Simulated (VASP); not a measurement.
# Energy of Pt along an even scaling of the cell

System: Pt (2 atoms in the cell).
Method: Kohn-Sham DFT of a periodic cell, PBEsol, VASP PAW PBE potentials, recommended, no spin polarisation (VASP 6.6.1).

The 7 runs differ only in the geometry, by an even scaling of the cell at fixed fractional positions. The structure derives from a Materials Project entry.

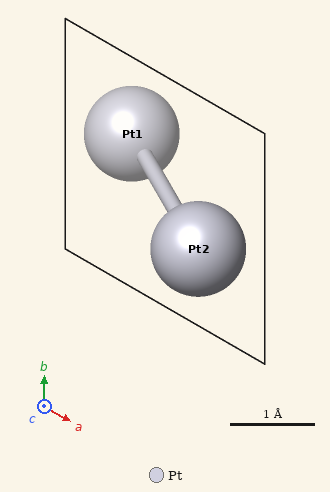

Figure 1. The structure of run 4 (ball-and-stick view of the cell of the calculation, along the c axis; atoms are numbered from 1 in the order of the input).

## INCAR of run 4
```
SYSTEM = Pt
ALGO     = Normal         ! electronic algorithm
EDIFF    = 1E-7           ! SCF threshold, eV
ENCUT    = 520            ! plane-wave cutoff, eV
GGA      = PS             ! functional
ISIF     = 2              ! what is computed and relaxed
ISMEAR   = -1             ! smearing method
LASPH    = .TRUE.         ! aspherical terms in the spheres
LCHARG   = .FALSE.        ! write CHGCAR
LREAL    = .FALSE.        ! projectors in reciprocal space
LWAVE    = .FALSE.        ! write WAVECAR
NBANDS   = 17             ! bands
NELM     = 60             ! most SCF steps
PREC     = Accurate       ! precision mode
SIGMA    = 0.05           ! smearing width, eV
```

## KPOINTS of run 4
```
k-points
0
G
  11 11 6
  0 0 0
```

## POSCAR of run 4
```
Pt
1.0
    2.7606656158      0.0000000000      0.0000000000
   -1.3803328079      2.3908065546      0.0000000000
    0.0000000000      0.0000000000      4.7921340000
Pt
2
Direct
    0.3333333333      0.6666666667      0.2500000000
    0.6666666667      0.3333333333      0.7500000000
```

Command:
```bash
cat potpaw_PBE.64/Pt/POTCAR > POTCAR
mpirun -np 1 vasp_std > vasp.out
```

Run 2 differs from it as follows:
```diff
-    2.7606656158      0.0000000000      0.0000000000
-   -1.3803328079      2.3908065546      0.0000000000
-    0.0000000000      0.0000000000      4.7921340000
+    2.7233547499      0.0000000000      0.0000000000
+   -1.3616773750      2.3584943969      0.0000000000
+    0.0000000000      0.0000000000      4.7273674930
```

## Results, with one run withheld

| run | volume per atom (Å³) | free energy per atom, from the lowest run given (meV) | pressure (GPa) |
| --- | --- | --- | --- |
| 1 | 14.866 | 0.00 | 5.36 |
| 2 | 15.182 | ? | ? |
| 3 | 15.498 | 2.33 | −6.28 |
| 4 | 15.815 | 19.25 | −11.02 |
| 5 | 16.131 | 44.93 | −15.15 |
| 6 | 16.447 | 78.24 | −18.75 |
| 7 | 16.763 | 118.18 | −21.88 |

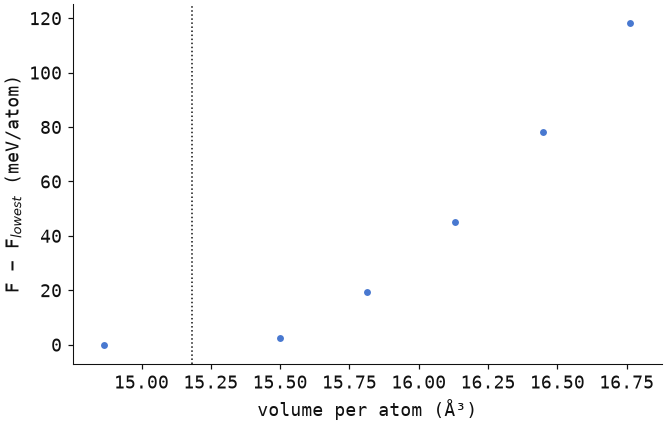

Figure 2. Free energy per atom of the runs given; the dotted line marks run 2.

Estimate the energy of run 2 from the others.

A cubic polynomial in V^(−2/3) (the Birch–Murnaghan form), fitted to the 6 runs given, misses them by at most 0.02 meV per atom. With x = V^(−2/3) − 0.15815 Å⁻², it reads F = 25.358 − 11353 x + 1.0487e+06 x² + 4.8003e+06 x³ (meV per atom). At run 2 it gives −4.56 meV per atom, and the run itself gives −4.58. The slope of the fit gives a pressure −dF/dV of −0.72 GPa there, and the run prints −0.86 GPa. The two needn't agree exactly: the fit is approximate, and the printed stress carries an error of its own. The fit has its minimum at 15.143 Å³ per atom, where V d²F/dV² gives 282 GPa. Cell shape and fractional positions are held, so this is the stiffness under even scaling; the relaxed bulk modulus wasn't computed.

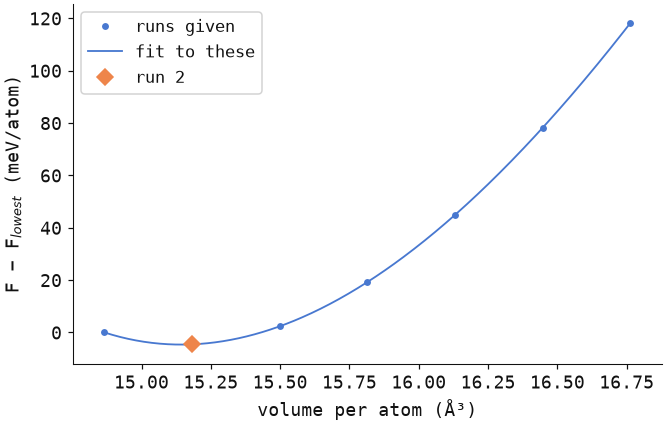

Figure 3. The fit and the withheld run.

## OSZICAR and lines of OUTCAR (run 2)
```
N       E                     dE             d eps       ncg     rms          rms(c)
DAV:   1     0.100114125139E+03    0.10011E+03   -0.10477E+04  2176   0.113E+03
DAV:   2    -0.128809434005E+02   -0.11300E+03   -0.10718E+03  2327   0.247E+02
DAV:   3    -0.146985800318E+02   -0.18176E+01   -0.17897E+01  2663   0.311E+01
DAV:   4    -0.147079221054E+02   -0.93421E-02   -0.93403E-02  2619   0.230E+00
DAV:   5    -0.147080104247E+02   -0.88319E-04   -0.88319E-04  2674   0.233E-01    0.187E+01
DAV:   6    -0.138963526142E+02    0.81166E+00   -0.12379E+00  2251   0.993E+00    0.958E+00
DAV:   7    -0.138114845523E+02    0.84868E-01   -0.22362E-01  2617   0.419E+00    0.309E+00
DAV:   8    -0.138028586043E+02    0.86259E-02   -0.25994E-02  2344   0.135E+00    0.919E-01
DAV:   9    -0.138022930399E+02    0.56556E-03   -0.53487E-04  2409   0.200E-01    0.393E-02
DAV:  10    -0.138023008299E+02   -0.77900E-05   -0.10161E-05  2696   0.209E-02    0.851E-03
DAV:  11    -0.138023025711E+02   -0.17412E-05   -0.62120E-07  2567   0.617E-03    0.271E-03
DAV:  12    -0.138023029902E+02   -0.41902E-06   -0.28100E-08  1371   0.155E-03    0.409E-04
DAV:  13    -0.138023029803E+02    0.98617E-08   -0.24717E-09  1173   0.361E-04
   1 F= -.13802303E+02 E0= -.13785081E+02  d E =-.344440E-01
[... from OUTCAR:]
  free energy    TOTEN  =       -13.80230298 eV
  energy without entropy =      -13.76785897  energy(sigma->0) =      -13.78508097
 E-fermi :  10.9396     XC(G=0): -13.5834     alpha+bet :-16.5036
  free  energy   TOTEN  =       -13.8023029803 eV
  energy  without entropy=      -13.7678589683  energy(sigma->0) =      -13.78508097
```

Notes: Spin–orbit coupling is left out, which matters for Pt.

Wall time of the runs with 2 atoms in the input: PBEsol equation of state (6 runs), 26 to 34 s each; PBEsol single point, 33 s. They ran on one MPI rank of Intel Xeon Platinum 8259CL (Skylake/Cascade Lake). This isn't a like-for-like benchmark. The hosts were shared, so the times are rough.
